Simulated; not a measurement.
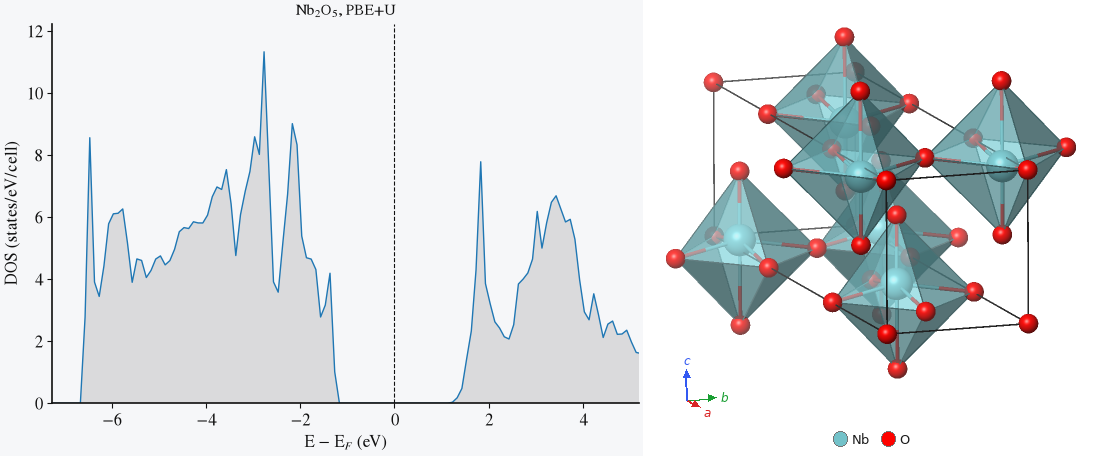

Density of states, beside the structure. Energies are counted from the Fermi level.

Calculation on Nb₂O₅, space group C2/m (No. 12), 7 atoms in the primitive cell; a = 6.78 Å, b = 6.78 Å, c = 4.02 Å, α = 90.80°, β = 90.80°, γ = 33.05°.

Method: PBE, Nb d U = 2 eV, built-in PAW, no spin polarisation, no spin-orbit coupling, 5×5×5 k mesh in the self-consistent step, 420 eV cutoff.

Is there a gap at the Fermi level, and how wide?

There is a gap; over the k points computed it is 2.50 eV.

Where is the tallest peak of the filled states in the window?

Within the window shown, the tallest peak of the filled states lies 1.5 eV under the valence-band top, at about 11 states per eV and cell.

The density of states comes from the program's own step for it, whose mesh and broadening can differ from those of the self-consistent step. Odd divisions of the mesh miss points on the zone boundary, where band edges often lie, so the gap on the mesh can be too wide. The cell comes from a database of computed structures, and whether it is the stable form of this composition wasn't checked.

A run of the calculation behind this (7 atoms in its input) took 9 s (wall time) on 4 threads of Arm Neoverse V2. Command: `dft run input.yaml --threads 4 --pin off --max-ram 11264MiB --backend cpu --events-out ev --progress --plain --runs-dir out`. The host was shared with other jobs. The program was a development build.
